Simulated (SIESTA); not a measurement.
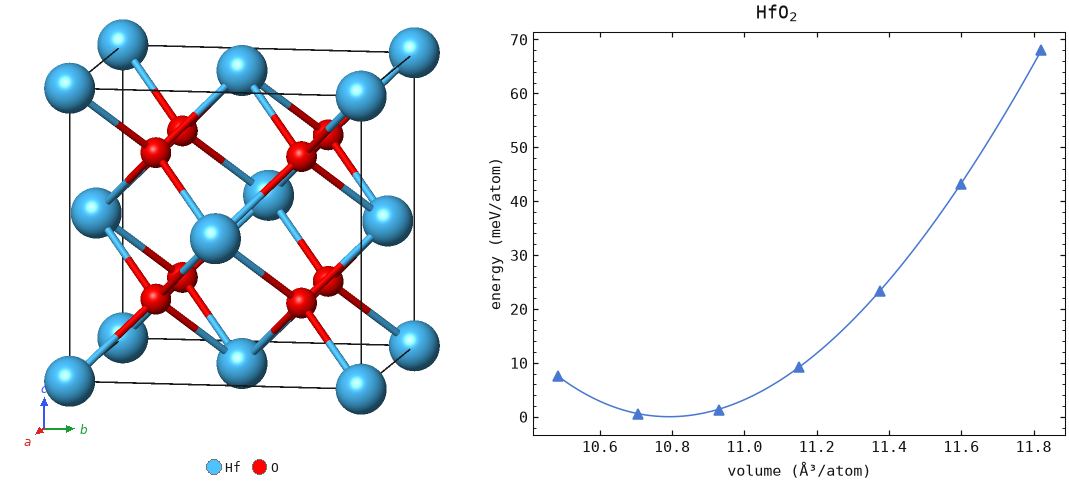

The plot gives the computed energy against volume for HfO₂, space group Fm-3m (No. 225). The conventional cell is drawn beside the plot.

Structure:
```
Hf O
1.0
     0.00000    2.55750    2.55750
     2.55750    0.00000    2.55750
     2.55750    2.55750    0.00000
Hf O
1 2
Direct
  0.00000 0.00000 0.00000
  0.75000 0.75000 0.75000
  0.25000 0.25000 0.25000
```

Calculation (SIESTA 5.4.2): DFT in numerical atomic orbitals with pseudopotentials, no spin polarisation; energies at scaled volumes of the given cell, shape and fractions fixed, counted from the fit's minimum, third-order Birch-Murnaghan fit. Level: PBEsol.

- k mesh: 9×9×9
- occupations: Fermi–Dirac
- smearing width: 0.05 eV
- potentials: PseudoDojo 0.4 standard, converted to PSML, two zetas on semicore shells
- program settings: basis DZP, mesh cutoff 800 Ry

This calculation gives: equilibrium volume 10.79 Å³/atom and bulk modulus 261 GPa.

Now Hf is replaced by Zr on all its sites, which gives ZrO₂ in the same structure. How do these quantities change?

The equilibrium volume rises from 10.79 to 11.08 Å³/atom (+2.7 %) and the bulk modulus falls from 261 to 250 GPa (−4.2 %).

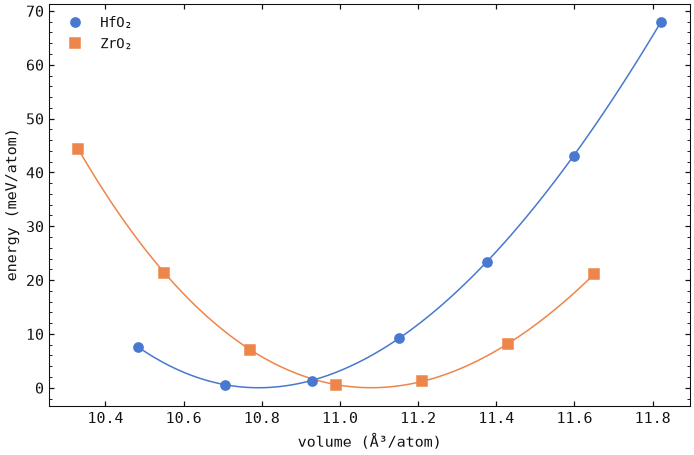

The two results together.

For HfO₂, limits of the calculation: mulliken charges mean little with such far-reaching orbitals; short basis over semicore shells.

For ZrO₂, limits of the calculation: mulliken charges mean little with such far-reaching orbitals.

V0 and the bulk modulus come from third-order Birch–Murnaghan fits.

Cost: of two timed runs behind this (PBEsol equation of state; inputs of 3 atoms), the shorter took 7.2 min of wall time and the longer 12 min, on one thread of AMD EPYC 7R43 (Zen 3) or Arm Neoverse V1. The hosts were shared, so the times are rough.
